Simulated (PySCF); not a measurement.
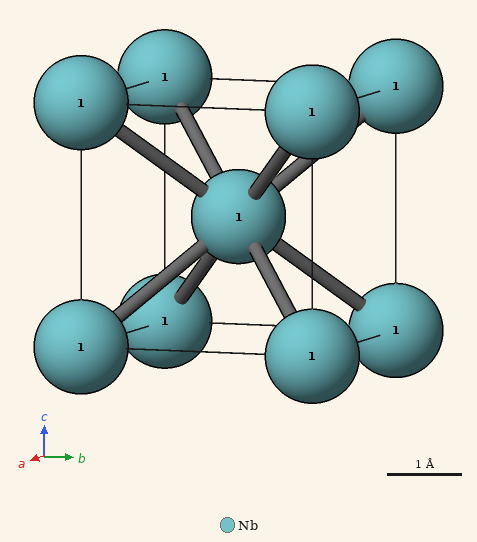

*The input geometry (ball-and-stick view of the cell 2 times as large as that of the calculation, set on its symmetry axes, seen slightly off an axis; atoms are numbered from 1 in the order of the input).*

Near neighbours in the crystal (not all of them lie inside the picture): Nb has 8 Nb at 2.88 Å.

# Run report: Nb, band-structure run

Nb (1 atom in the cell), computed with Kohn-Sham DFT of a periodic cell in Gaussian orbitals, SCAN, DZVP-MOLOPT-SR/GTH-PBE, no spin polarisation (PySCF 2.14.0).

The structure derives from an entry of the Crystallography Open Database. It belongs to a series of runs on one base structure; here: functional = SCAN.

### Output
```
UserWarning: Electron number 13 and spin 0 are not consistent in cell

  warnings.warn('Electron number %d and spin %d are not consistent '
Discarded 0 diffused primitive functions, 0 contracted functions
time reversal: False
k-points in IBZ                         weights
  0:  0.000000,  0.000000,  0.000000    1/8
  1:  0.500000,  0.500000,  0.000000    6/8
  2:  0.500000,  0.500000,  0.500000    1/8

******** <class 'pyscf.pbc.scf.smearing.SmearingKsymAdaptedKRKS'> ********
method = SmearingKsymAdaptedKRKS
initial guess = minao
damping factor = 0
level_shift factor = 0
DIIS = <class 'pyscf.scf.diis.CDIIS'>
diis_start_cycle = 1
diis_space = 8
diis_damp = 0
SCF conv_tol = 1e-07
SCF conv_tol_grad = None
SCF max_cycles = 60
direct_scf = True
direct_scf_tol = 1e-13

******** PBC SCF flags ********
N kpts (BZ) = 8
N kpts (IBZ) = 3
Exchange divergence treatment (exxdiv) = ewald
    madelung (= occupied orbital energy shift) = 0.28934153771113225
    Total energy shift due to Ewald probe charge = -1/2 * Nelec*madelung = -1.88071999512
DF object = <pyscf.pbc.df.fft.FFTDF object>
XC functionals = scan
small_rho_cutoff = 0
Uniform grid, mesh = [27 27 27]
Set gradient conv threshold to 0.000316228
nelec by numeric integration = 12.999999999999718
init E= -57.5273262781223
    sigma = 0.00183747  Optimized mu = 0.730459587241  entropy = 0.954771255568
nelec by numeric integration = 13.000000000000021
    Total E(T) = -57.1561217863438  Free energy = -57.1578761498828  E0 = -57.1569989681133
cycle= 1 E= -57.1561217863438  delta_E= 0.371  |g|= 0.0565  |ddm|= 5.17
    sigma = 0.00183747  Optimized mu = 0.722278570944  entropy = 0.954771252443
nelec by numeric integration = 13.000000000000004
    Total E(T) = -57.1564179292305  Free energy = -57.1581722927638  E0 = -57.1572951109972
cycle= 2 E= -57.1564179292305  delta_E= -0.000296  |g|= 0.00908  |ddm|= 0.331
    sigma = 0.00183747  Optimized mu = 0.722305779013  entropy = 0.954771252444
nelec by numeric integration = 13.000000000000018
    Total E(T) = -57.1564302446914  Free energy = -57.1581846082246  E0 = -57.157307426458
cycle= 3 E= -57.1564302446914  delta_E= -1.23e-05  |g|= 0.00376  |ddm|= 0.0703
    sigma = 0.00183747  Optimized mu = 0.722100004741  entropy = 0.954771252444
nelec by numeric integration = 13.000000000000004
    Total E(T) = -57.1564324746607  Free energy = -57.1581868381939  E0 = -57.1573096564273
cycle= 4 E= -57.1564324746607  delta_E= -2.23e-06  |g|= 1.21e-05  |ddm|= 0.0223
    sigma = 0.00183747  Optimized mu = 0.722099202297  entropy = 0.954771252444
nelec by numeric integration = 13.000000000000004
    Total E(T) = -57.1564324746849  Free energy = -57.1581868382181  E0 = -57.1573096564515
cycle= 5 E= -57.1564324746849  delta_E= -2.42e-11  |g|= 3.16e-07  |ddm|= 3.89e-05
    sigma = 0.00183747  Optimized mu = 0.722099138629  entropy = 0.954771252444
```

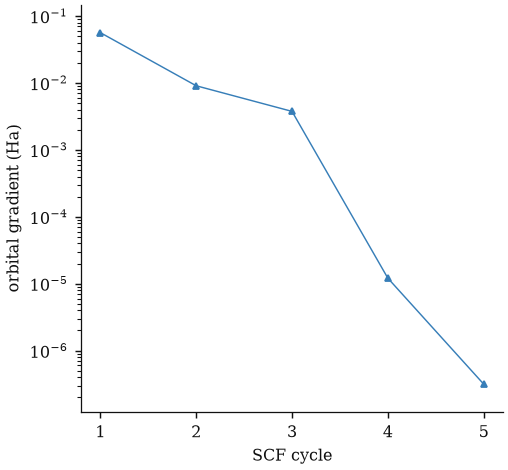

*Convergence of the self-consistent field: orbital gradient against the SCF cycle.*

The residual falls at every step.

```
nelec by numeric integration = 13.000000000000004
    Total E(T) = -57.1564324746849  Free energy = -57.1581868382181  E0 = -57.1573096564515
Extra cycle  E= -57.1564324746849  delta_E= 2.84e-14  |g|= 7.83e-09  |ddm|= 8.49e-07
converged SCF energy = -57.1564324746849
levels (eV)
k  0.0000  0.0000  0.0000   -40.407 -13.616 -13.616 -13.616 11.125 18.126 18.126 18.126 21.530 21.530 35.857 35.857
k  0.5000  0.5000  0.0000   -40.173 -14.978 -14.044 -13.624 13.748 15.967 19.684 21.397 22.142 24.362 30.151 32.549
k  0.5000  0.5000  0.5000   -40.007 -14.549 -14.549 -14.549 13.944 13.944 23.581 23.581 23.581 27.638 27.638 27.638
Mulliken charges [0.]
nelec by numeric integration = 13.000000000000004
k  0.0000  0.0000  0.0000    -40.407  -13.616  -13.616  -13.616   11.125   18.126   18.126   18.126   21.530   21.530   35.857   35.857   35.857
k  0.0625 -0.0625  0.0625    -40.390  -13.693  -13.650  -13.650   11.458   18.085   18.085   18.276   21.024   21.684   36.149   36.637   36.637
k  0.1250 -0.1250  0.1250    -40.341  -13.891  -13.747  -13.747   12.377   18.052   18.052   18.721   19.774   22.079   36.758   38.642   38.642
k  0.1875 -0.1875  0.1875    -40.271  -14.135  -13.896  -13.896   13.648   18.206   18.206   18.257   19.433   22.506   37.309   39.148   40.010
k  0.2500 -0.2500  0.2500    -40.192  -14.349  -14.073  -14.073   14.835   16.802   18.694   18.694   20.365   22.768   37.754   38.022   38.022
k  0.3125 -0.3125  0.3125    -40.117  -14.486  -14.254  -14.254   15.297   15.584   19.593   19.593   21.428   23.289   34.881   34.881   38.207
k  0.3750 -0.3750  0.3750    -40.058  -14.543  -14.408  -14.408   14.681   14.862   20.912   20.912   22.473   24.701   31.770   31.770   38.669
k  0.4375 -0.4375  0.4375    -40.020  -14.552  -14.512  -14.512   14.129   14.214   22.525   22.525   23.274   26.627   29.057   29.057   39.026
k  0.5000 -0.5000  0.5000    -40.007  -14.549  -14.549  -14.549   13.944   13.944   23.581   23.581   23.581   27.638   27.638   27.638   39.160
k  0.4000 -0.4000  0.5000    -40.023  -14.592  -14.503  -14.465   14.199   14.269   21.976   22.176   23.651   27.389   28.319   29.239   39.234
k  0.3000 -0.3000  0.5000    -40.065  -14.701  -14.380  -14.242   14.758   15.206   19.597   20.118   23.838   26.615   29.010   31.704   38.665
k  0.2000 -0.2000  0.5000    -40.116  -14.834  -14.224  -13.956   14.780   16.651   17.648   19.537   24.079   25.237   29.566   33.966   36.534
k  0.1000 -0.1000  0.5000    -40.157  -14.939  -14.094  -13.717   14.095   16.398   18.419   20.609   23.428   24.282   29.985   33.906   35.680
k  0.0000  0.0000  0.5000    -40.173  -14.978  -14.044  -13.624   13.748   15.967   19.684   21.397   22.142   24.362   30.151   32.549   36.349
k  0.0000  0.0000  0.4000    -40.195  -14.856  -14.005  -13.623   13.821   16.133   18.789   21.360   21.998   23.391   31.479   33.254   37.857
k  0.0000  0.0000  0.3000    -40.255  -14.530  -13.900  -13.621   13.631   16.598   17.676   21.028   21.472   21.726   34.516   34.960   41.357
k  0.0000  0.0000  0.2000    -40.327  -14.110  -13.768  -13.618   12.616   17.250   17.704   19.706   20.814   21.552   36.360   37.036   39.553
k  0.0000  0.0000  0.1000    -40.385  -13.756  -13.658  -13.617   11.545   17.864   18.043   18.533   21.165   21.519   36.218   36.666   36.858
k  0.0000  0.0000  0.0000    -40.407  -13.616  -13.616  -13.616   11.125   18.126   18.126   18.126   21.530   21.530   35.857   35.857   35.857
k  0.0312  0.0312  0.0312    -40.394  -13.707  -13.625  -13.625   11.375   18.001   18.001   18.410   21.411   21.411   36.119   36.388   36.388
k  0.0625  0.0625  0.0625    -40.358  -13.945  -13.654  -13.654   12.067   17.620   17.620   19.263   21.246   21.246   36.906   37.265   37.265
k  0.0938  0.0938  0.0938    -40.307  -14.246  -13.706  -13.706   13.065   17.065   17.065   20.670   21.266   21.266   37.029   37.029   38.227
k  0.1250  0.1250  0.1250    -40.253  -14.514  -13.785  -13.785   14.214   16.528   16.528   21.470   21.470   22.552   35.673   35.673   37.439
k  0.1562  0.1562  0.1562    -40.206  -14.672  -13.893  -13.893   15.360   16.168   16.168   21.753   21.753   24.713   33.702   34.083   34.083
k  0.1875  0.1875  0.1875    -40.174  -14.681  -14.023  -14.023   16.045   16.045   16.286   22.013   22.013   26.775   30.884   32.661   32.661
k  0.2188  0.2188  0.2188    -40.158  -14.544  -14.165  -14.165   16.141   16.141   16.675   22.190   22.190   28.037   29.656   31.464   31.464
k  0.2500  0.2500  0.2500    -40.155  -14.305  -14.305  -14.305   16.381   16.381   16.381   22.254   22.254   28.286   30.456   30.456   30.456
k  0.2812  0.1562  0.2812    -40.155  -14.427  -14.427  -14.041   15.767   16.641   16.641   22.180   22.180   28.235   29.673   29.673   33.184
k  0.3125  0.0625  0.3125    -40.151  -14.519  -14.519  -13.843   15.353   16.763   16.763   21.963   21.963   28.339   29.246   29.246   36.623
k  0.3438 -0.0312  0.3438    -40.137  -14.576  -14.576  -13.782   15.486   16.585   16.585   21.739   21.739   28.566   29.196   29.196   39.778
k  0.3750 -0.1250  0.3750    -40.111  -14.598  -14.598  -13.872   16.048   16.048   16.317   21.751   21.751   28.821   29.268   29.268   40.718
k  0.4062 -0.2188  0.4062    -40.076  -14.594  -14.594  -14.073   15.306   15.306   17.838   22.088   22.088   29.021   29.107   29.107   39.884
k  0.4375 -0.3125  0.4375    -40.042  -14.575  -14.575  -14.304   14.603   14.603   19.920   22.664   22.664   28.595   28.595   28.992   39.547
k  0.4688 -0.4062  0.4688    -40.016  -14.557  -14.557  -14.483   14.116   14.116   22.233   23.282   23.282   27.955   27.955   28.380   39.295
k  0.5000 -0.5000  0.5000    -40.007  -14.549  -14.549  -14.549   13.944   13.944   23.581   23.581   23.581   27.638   27.638   27.638   39.160
k  0.2500  0.2500  0.2500    -40.155  -14.305  -14.305  -14.305   16.381   16.381   16.381   22.254   22.254   28.286   30.456   30.456   30.456
k  0.1875  0.1875  0.3125    -40.157  -14.564  -14.267  -14.045   15.916   15.993   17.085   22.103   22.237   28.316   28.563   31.979   32.090
k  0.1250  0.1250  0.3750    -40.164  -14.782  -14.175  -13.824   14.926   15.881   18.059   21.780   22.197   26.690   28.940   32.961   34.506
k  0.0625  0.0625  0.4375    -40.170  -14.927  -14.083  -13.676   14.072   15.926   19.117   21.502   22.158   25.097   29.764   32.816   36.042
k  0.0000  0.0000  0.5000    -40.173  -14.978  -14.044  -13.624   13.748   15.967   19.684   21.397   22.142   24.362   30.151   32.549   36.349
```

The run was set up as follows.

### Input
```python
import json
import numpy as np
from pyscf.pbc import gto, scf, dft, df

cell = gto.Cell()
cell.basis = 'DZVP-MOLOPT-SR-GTH-q13'
cell.pseudo = 'GTH-PBE-q13'
cell.fromfile('Nb.xyz')
cell.ke_cutoff = 103  # hartree
cell.exp_to_discard = 0.02
cell.precision = 1e-08
cell.space_group_symmetry = True
cell.symmorphic = False
cell.max_memory = 5880  # MB
cell.verbose = 4
cell.build()

res = {}
kpts = cell.make_kpts([2, 2, 2], space_group_symmetry=True, time_reversal_symmetry=True)
cell.space_group_symmetry = False  # the mesh holds the operations; no search on the supercells of the integral code
mf = dft.KRKS(cell, kpts, xc='scan')
mf = mf.multigrid_numint()
mf = mf.smearing(sigma=0.00183747, method='fermi')  # hartree
mf.conv_tol = 1e-07
mf.max_cycle = 60

mf.kernel()
res.update(converged=bool(mf.converged), e_tot=mf.e_tot, nelec=cell.nelectron, nao=cell.nao, mesh=list(map(int, cell.mesh)), a=cell.lattice_vectors().tolist(), coords=cell.atom_coords().tolist(),
           mo_energy=[np.real(x).tolist() for x in mf.mo_energy], mo_occ=[np.real(x).tolist() for x in mf.mo_occ])
res.update(e_free=mf.e_free, e_zero=mf.e_zero)
res.update(kpts=kpts.kpts_scaled_ibz.tolist(), weights=kpts.weights_ibz.tolist())
res['parts'] = {k: float(np.real(v)) for k, v in mf.scf_summary.items() if np.isscalar(v)}
json.dump(res, open('results.json', 'w'))
if not mf.converged:
    raise SystemExit('SCF not converged')

print('levels (eV)')
for i, kp in enumerate(res['kpts'][:40]):
    print('k %7.4f %7.4f %7.4f  ' % tuple(kp), ' '.join('%.3f' % (x * 27.211386) for x in res['mo_energy'][i][:12]))

mf = mf.to_khf()  # unfold to the whole mesh
kpts = mf.kpts
# Mulliken populations
dm, s = np.asarray(mf.make_rdm1()), np.asarray(mf.get_ovlp())
sites = cell.aoslice_by_atom()[:, 2:]
tot = np.einsum('kij,kji->i', dm, s).real / len(kpts)
res['mulliken'] = [cell.atom_charge(i) - tot[a0:a1].sum() for i, (a0, a1) in enumerate(sites)]
print('Mulliken charges', np.round(res['mulliken'], 5))

scaled = np.array([[0.0, 0.0, 0.0], [0.0625, -0.0625, 0.0625], [0.125, -0.125, 0.125], [0.1875, -0.1875, 0.1875], [0.25, -0.25, 0.25], [0.3125, -0.3125, 0.3125], [0.375, -0.375, 0.375], [0.4375, -0.4375, 0.4375], [0.5, -0.5, 0.5], [0.4, -0.4, 0.5], [0.3, -0.3, 0.5], [0.2, -0.2, 0.5], [0.1, -0.1, 0.5], [0.0, 0.0, 0.5], [0.0, 0.0, 0.4], [0.0, 0.0, 0.3], [0.0, 0.0, 0.2], [0.0, 0.0, 0.1], [0.0, 0.0, 0.0], [0.03125, 0.03125, 0.03125], [0.0625, 0.0625, 0.0625], [0.09375, 0.09375, 0.09375], [0.125, 0.125, 0.125], [0.15625, 0.15625, 0.15625], [0.1875, 0.1875, 0.1875], [0.21875, 0.21875, 0.21875], [0.25, 0.25, 0.25], [0.28125, 0.15625, 0.28125], [0.3125, 0.0625, 0.3125], [0.34375, -0.03125, 0.34375], [0.375, -0.125, 0.375], [0.40625, -0.21875, 0.40625], [0.4375, -0.3125, 0.4375], [0.46875, -0.40625, 0.46875], [0.5, -0.5, 0.5], [0.25, 0.25, 0.25], [0.1875, 0.1875, 0.3125], [0.125, 0.125, 0.375], [0.0625, 0.0625, 0.4375], [0.0, 0.0, 0.5]])  # GHNGPH,PN
e_kn = mf.get_bands(cell.get_abs_kpts(scaled))[0]
res.update(band_k=np.asarray(scaled).tolist(), bands=np.asarray(e_kn).real.tolist())
for kp, e in zip(scaled, np.asarray(e_kn).real):
    print('k %7.4f %7.4f %7.4f  ' % tuple(kp), ' '.join('%8.3f' % (x * 27.211386) for x in e[:13]))
res['done'] = True
json.dump(res, open('results.json', 'w'))
```

### File Nb.xyz
```
1
Lattice="-1.6639500000 1.6639500000 1.6639500000 1.6639500000 -1.6639500000 1.6639500000 1.6639500000 1.6639500000 -1.6639500000" Properties=species:S:1:pos:R:3 pbc="T T T"
Nb     0.0000000000      0.0000000000      0.0000000000
```

Launched with:
```bash
OMP_NUM_THREADS=4 python -u run.py > log
```

### Key numbers

| quantity | value |
| --- | --- |
| outcome | converged |
| space group (tolerance 0.01 Å) | Im-3m (229) |
| electrons treated | 13 |
| free energy | −1555.3535 eV |
| total energy | −1555.3058 eV |
| Fermi energy of the self-consistent step | 19.649 eV |
| gap on the k-point mesh | none (metallic) |
| hardware | 4 threads of Intel Xeon @ 2.50GHz (Skylake/Cascade Lake), 189 GiB of memory available, shared host |
| wall time | 3.6 min (CPU time 12 min) |
| peak memory | 5.6 GiB |

### Remarks

Points of doubt noted for this run: coarse mesh. The k-point mesh may be coarse for a cell of this size, so the results may not be converged.
